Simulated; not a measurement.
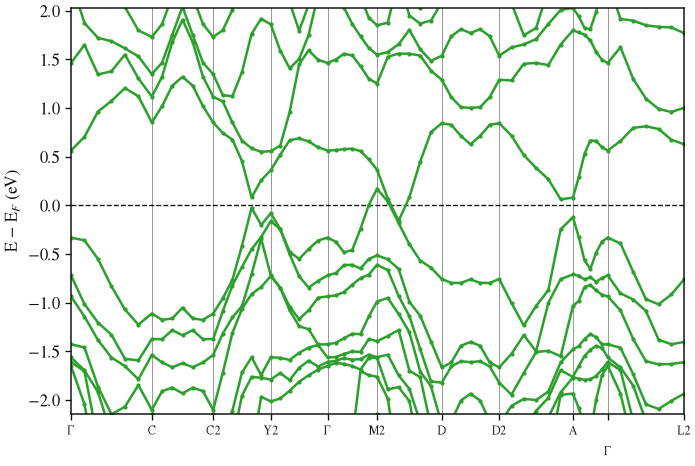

Band structure of NbSb2, space group C2/m, 6 atoms in the cell. Level of theory: DFT with r2SCAN, PAW plane waves, no spin polarisation, 8×8×4 k mesh, 500 eV cutoff, Fermi-Dirac smearing of 0.03 eV. Energies are counted from the Fermi level. The path runs straight from each named point to the next. The path has few k points, so lines between them are rough.

A metal: bands cross the Fermi level along this path. The last band that the electron count would fill rises to 0.17 eV above the Fermi level at M2, leaving holes there, and the next band dips to 0.16 eV below it between M2 and D, holding electrons: an overlap of 0.33 eV, small enough to call it a semimetal. At A the nearest levels lie 0.12 eV below and 0.08 eV above the Fermi level.

The atoms aren't at rest in this cell (largest force 0.8 eV/Å), so the relaxed material can differ.

Timing: the run behind this (6 atoms in its input) needed 2.7 min of wall time on one thread (processor not recorded). The program was a development build.
